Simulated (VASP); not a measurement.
# A series of single points on Zr2Ni

System: Zr2Ni (6 atoms in the cell).
Method: Kohn-Sham DFT of a periodic cell, PBE, VASP PAW PBE potentials, recommended, spin-polarised (VASP 6.6.1).

The 7 runs differ only in the geometry, by an even scaling of the cell at fixed fractional positions. The structure derives from an entry of the Crystallography Open Database.

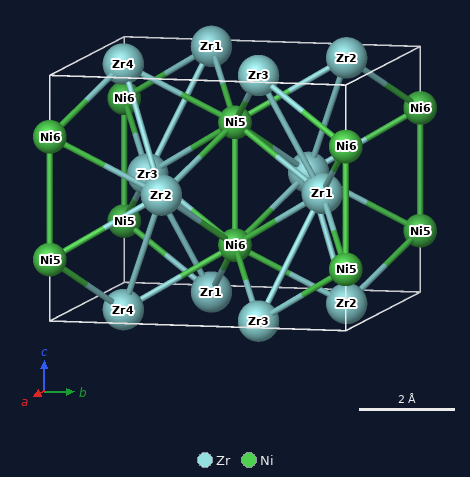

Figure 1. The structure of run 4 (ball-and-stick view of the cell 2 times as large as that of the calculation, set on its symmetry axes, seen slightly off an axis; atoms are numbered from 1 in the order of the input).

**INCAR of run 4**
```
  ALGO = Normal
  EDIFF = 1E-7
  ENCUT = 520
  GGA = PE
  ISIF = 2
  ISMEAR = -1
  ISPIN = 2
  LASPH = True
  LCHARG = False
  LMAXMIX = 4
  LORBIT = 11
  LREAL = False
  LWAVE = False
  MAGMOM = 0 0 0 0 1 1
  NBANDS = 47
  NELM = 150
  PREC = Accurate
  SIGMA = 0.05
```

**KPOINTS of run 4**
```
k-points
0
Gamma
  7 7 7
```

**POSCAR of run 4**
```
Zr2Ni
1.0
   -3.2437500000      3.2437500000      2.6328000000
    3.2437500000     -3.2437500000      2.6328000000
    3.2437500000      3.2437500000     -2.6328000000
Zr Ni
4 2
Direct
    0.3359000000      0.1641000000      0.5000000000
    0.8359000000      0.3359000000      0.1718000000
    0.6641000000      0.8359000000      0.5000000000
    0.1641000000      0.6641000000      0.8282000000
    0.2500000000      0.2500000000      0.0000000000
    0.7500000000      0.7500000000      0.0000000000
```

Command:
```bash
cat potpaw_PBE.64/Zr_sv/POTCAR potpaw_PBE.64/Ni/POTCAR > POTCAR
mpirun -np 1 vasp_std > vasp.out
```

Lattice vectors (Å) and fractional positions of run 4:
```
  -3.243750    3.243750    2.632800
   3.243750   -3.243750    2.632800
   3.243750    3.243750   -2.632800
Zr  0.335900  0.164100  0.500000
Zr  0.835900  0.335900  0.171800
Zr  0.664100  0.835900  0.500000
Zr  0.164100  0.664100  0.828200
Ni  0.250000  0.250000  0.000000
Ni  0.750000  0.750000  0.000000
```

Run 5 has the same physical settings and fractional positions; its lattice vectors (Å) are:
```
  -3.265232    3.265232    2.650236
   3.265232   -3.265232    2.650236
   3.265232    3.265232   -2.650236
```

**Results, with one run withheld**

```tsv
run	volume per atom (Å³)	free energy per atom, from the lowest run given (meV)	pressure (GPa)
1	17.360	28.90	8.54
2	17.729	12.69	5.44
3	18.099	3.26	2.63
4	18.468	0.00	0.09
5	18.837	?	?
6	19.207	9.77	−4.32
7	19.576	21.82	−6.23
```

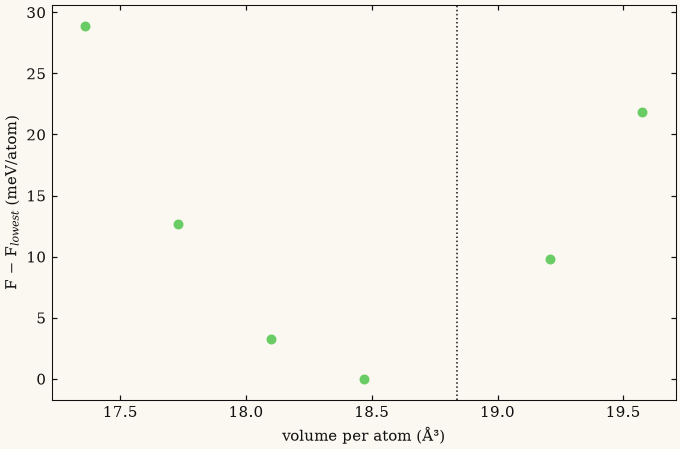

Figure 2. Free energy per atom of the runs given; the dotted line marks run 5.

Estimate the energy of run 5 from the others.

A cubic polynomial in V^(−2/3) (the Birch–Murnaghan form), fitted to the 6 runs given, misses them by at most 0.01 meV per atom. With x = V^(−2/3) − 0.14359 Å⁻², it reads F = 0.25421 + 905.3 x + 7.6577e+05 x² − 5.5673e+05 x³ (meV per atom). At run 5 it gives 2.33 meV per atom, and the run itself gives 2.34. The slope of the fit gives a pressure −dF/dV of −2.15 GPa there, and the run prints −2.22 GPa. The two needn't agree exactly: the fit is approximate, and the printed stress carries an error of its own. The fit has its minimum at 18.493 Å³ per atom, where V d²F/dV² gives 121 GPa. Cell shape and fractional positions are held, so this is the stiffness under even scaling; the relaxed bulk modulus wasn't computed.

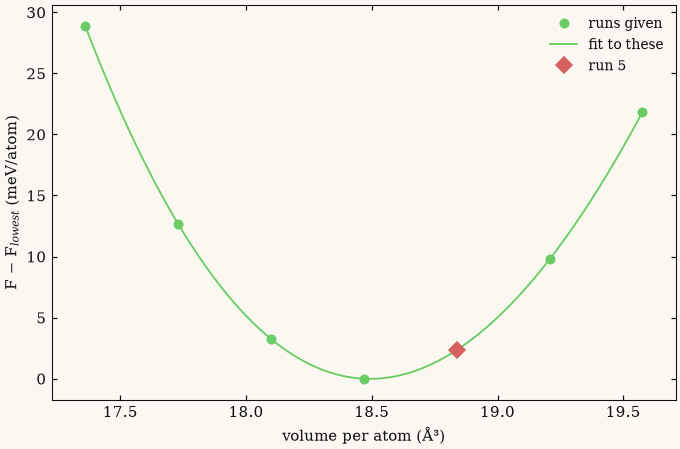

Figure 3. The fit and the withheld run.

**OSZICAR and lines of OUTCAR (run 5)**
```
N       E                     dE             d eps       ncg     rms          rms(c)
DAV:   1     0.837101672026E+03    0.83710E+03   -0.31924E+04  7520   0.161E+03
DAV:   2     0.393420177041E+02   -0.79776E+03   -0.77077E+03  8005   0.468E+02
DAV:   3    -0.417318853403E+02   -0.81074E+02   -0.75930E+02 10556   0.144E+02
DAV:   4    -0.506645971068E+02   -0.89327E+01   -0.87856E+01 11593   0.391E+01
DAV:   5    -0.511566805099E+02   -0.49208E+00   -0.49171E+00 12006   0.841E+00    0.315E+01
DAV:   6    -0.659268611276E+02   -0.14770E+02   -0.11631E+02  8509   0.122E+02    0.404E+01
DAV:   7    -0.477460370313E+02    0.18181E+02   -0.38308E+01 10599   0.467E+01    0.103E+01
DAV:   8    -0.481891727725E+02   -0.44314E+00   -0.99537E+00 10897   0.290E+01    0.148E+01
DAV:   9    -0.470910311342E+02    0.10981E+01   -0.63385E+00 10883   0.240E+01    0.391E+00
DAV:  10    -0.470778886455E+02    0.13142E-01   -0.40071E-01 10415   0.349E+00    0.254E+00
DAV:  11    -0.470482424766E+02    0.29646E-01   -0.45849E-02 11212   0.178E+00    0.130E+00
DAV:  12    -0.470403345187E+02    0.79080E-02   -0.15306E-02 11118   0.104E+00    0.493E-01
DAV:  13    -0.470392488216E+02    0.10857E-02   -0.31822E-03 11882   0.426E-01    0.188E-01
DAV:  14    -0.470391151144E+02    0.13371E-03   -0.49309E-04 11422   0.178E-01    0.432E-02
DAV:  15    -0.470391093747E+02    0.57397E-05   -0.10372E-04  9898   0.421E-02    0.269E-02
DAV:  16    -0.470391061082E+02    0.32665E-05   -0.11475E-05 11549   0.246E-02    0.103E-02
DAV:  17    -0.470391061746E+02   -0.66339E-07   -0.38584E-06  8909   0.183E-02    0.768E-03
DAV:  18    -0.470391059293E+02    0.24532E-06   -0.12113E-06  9116   0.936E-03    0.240E-03
DAV:  19    -0.470391059152E+02    0.14091E-07   -0.96883E-08  5264   0.255E-03
   1 F= -.47039106E+02 E0= -.47010045E+02  d E =-.581226E-01  mag=    -0.0000
[... from OUTCAR:]
  free energy    TOTEN  =       -47.03910592 eV
  energy without entropy =      -46.98098334  energy(sigma->0) =      -47.01004463
 E-fermi :   9.0605     XC(G=0): -11.5831     alpha+bet :-16.3021
  free  energy   TOTEN  =       -47.0391059152 eV
  energy  without entropy=      -46.9809833435  energy(sigma->0) =      -47.01004463
```

Wall time of the runs with 6 atoms in the input: PBE equation of state (6 runs), 4.1 to 4.6 min each; PBE single point, 4.6 min. They ran on one MPI rank of Intel Xeon 6975P-C (Granite Rapids). The times give a sense of scale, and aren't a controlled comparison. The hosts were shared, so the times are rough.
